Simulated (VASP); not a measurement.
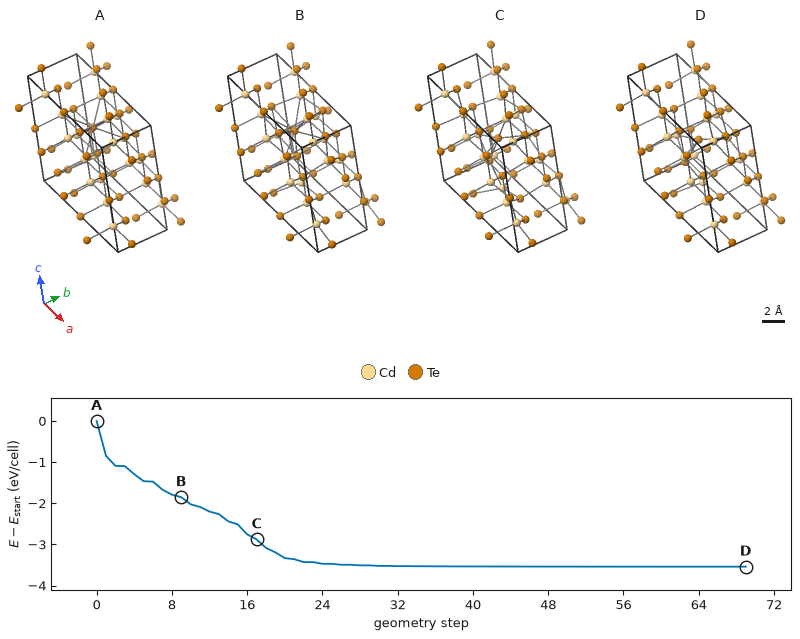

Frames of a relaxation of a defect cell of composition Cd$_{16}$Te$_{17}$, marked on the history of the run. A ball-and-stick model of the cell of the calculation (origin shifted), seen slightly off an axis.

The run lets the atoms move in a fixed cell.

Method: Kohn-Sham DFT of a periodic cell, PBE, VASP PAW PBE potentials, recommended in VASP.

Input
```
SYSTEM = Cd16Te17
  PREC = Normal
  ENCUT = 450
  EDIFF = 1E-6
  ISMEAR = 0
  SIGMA = 0.01
  LREAL = Auto
  LASPH = .True.
  NELM = 80
  ALGO = Normal
  ISIF = 2
  LWAVE = .False.
  LCHARG = .False.
  GGA = PE
  IBRION = 2
  NSW = 70
  EDIFFG = -0.025
  ICORELEVEL = 1
  ISYM = 0
  LUSENCCL = .False.
```

Run as
```bash
cat potpaw_PBE.64/Cd/POTCAR potpaw_PBE.64/Te/POTCAR > POTCAR
mpirun -np 1 vasp_std > vasp.out
```

> Describe the path.

The relaxation stopped without meeting its thresholds, so the last structure isn't shown to be converged. A Te atom moves most: 1.52 Å roughly along [−3 −2 −3]. Largest moves by element: Te 1.52 Å, Cd 0.41 Å. The cell stays as it was. Near-neighbour distances that change, for instance: Cd–Te 2.913 → 4.722 Å, Te–Te 4.729 → 3.412 Å, Cd–Te 3.346 → 4.493 Å, Te–Te 2.879 → 3.888 Å. Near contacts open, among them: Cd–Te (3.35 → 4.49 Å). Among the angles between lasting bonds that change: Cd–Te–Te 177.9° → 115.6°, Cd–Te–Te 56.7° → 114.8°, Te–Cd–Te 110.6° → 72.3°. Over 69 geometry steps the energy falls by 3.539 eV per cell of the calculation. Largest force component: 2.1 eV/Å at the start, 0.029 eV/Å at the end. It ran on 1 × NVIDIA H100 80GB with 1 thread of AMD EPYC 7R13 Processor (Zen 3), on a shared host. From step 0 to 9: a Te atom moves most (0.41 Å), energy −1.851 eV per cell of the calculation. From step 9 to 17: a Te atom moves most (0.99 Å), energy −1.025 eV per cell of the calculation. From step 17 to 69: a Cd atom moves most (0.61 Å), energy −0.663 eV per cell of the calculation.

| step | E − E(0), meV/atom | largest force component, eV/Å |
| --- | --- | --- |
| 0 | 0.00 | 2.0622 |
| 1 | -25.64 | 0.8099 |
| 2 | -33.02 | 0.7842 |
| 3 | -33.21 | 0.7161 |
| 4 | -39.12 | 0.4299 |
| 5 | -44.30 | 0.4499 |
| 6 | -44.63 | 0.5181 |
| 7 | -50.54 | 0.6196 |
| 8 | -54.21 | 1.0591 |
| 9 | -56.09 | 0.5881 |
| 10 | -61.32 | 0.4305 |
| 13 | -68.54 | 0.9366 |
| 16 | -83.46 | 0.4200 |
| 19 | -96.73 | 0.3510 |
| 22 | -103.88 | 0.2409 |
| 26 | -105.83 | 0.1378 |
| 29 | -106.30 | 0.1343 |
| 32 | -106.84 | 0.1041 |
| 35 | -106.95 | 0.0789 |
| 38 | -107.08 | 0.0630 |
| 41 | -107.10 | 0.0750 |
| 44 | -107.15 | 0.0742 |
| 47 | -107.18 | 0.0632 |
| 50 | -107.21 | 0.0518 |
| 53 | -107.22 | 0.0513 |
| 57 | -107.24 | 0.0413 |
| 60 | -107.25 | 0.0388 |
| 63 | -107.25 | 0.0367 |
| 66 | -107.26 | 0.0339 |
| 69 | -107.26 | 0.0290 |

The PBE relaxation behind this (33 atoms in its input) lasted 2.1 h of wall time on one NVIDIA H100 GPU, with one MPI rank of AMD EPYC 7R13 (Zen 3). The machine and GPU were shared with other jobs.
